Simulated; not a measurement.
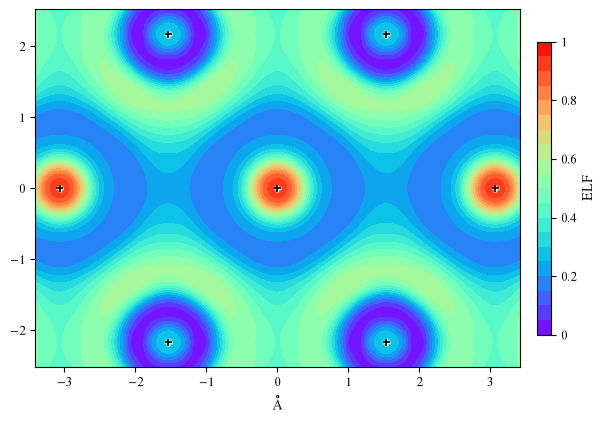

The ELF on a plane through atoms (crosses mark nuclei in the plane).

Computed with an electronic-structure code, Kohn-Sham DFT of a periodic cell, B3LYP, built-in PAW.

Candidates:
A. AlCu, a = 3.07 Å, b = 3.07 Å, c = 3.07 Å, α = 90.00°, β = 90.00°, γ = 90.00°. Space group Pm-3m; a cell that goes back to a database of computed crystals (as listed there, or changed since), not necessarily the ambient phase.
B. Ir, a = 2.79 Å, b = 2.79 Å, c = 4.38 Å, α = 90.00°, β = 90.00°, γ = 120.00°. Space group P6₃/mmc; a cell that goes back to a database of computed crystals (as listed there, or changed since), not necessarily the ambient phase.

Which system is this?

Answer. Candidate A: AlCu on the (11̄0) plane of the conventional cell, which holds Cu and Al. Al–Cu (2.66 Å): the ELF is about 0.40 at the midpoint.

Time and hardware: of two timed runs behind this (B3LYP cell relaxation; inputs of 2 atoms), the shorter needed 37 s of wall time and the longer 55 s, on one NVIDIA H100 GPU, with 2 threads of AMD EPYC 7R13 (Zen 3). The hosts were shared with other jobs. The program was a development build.
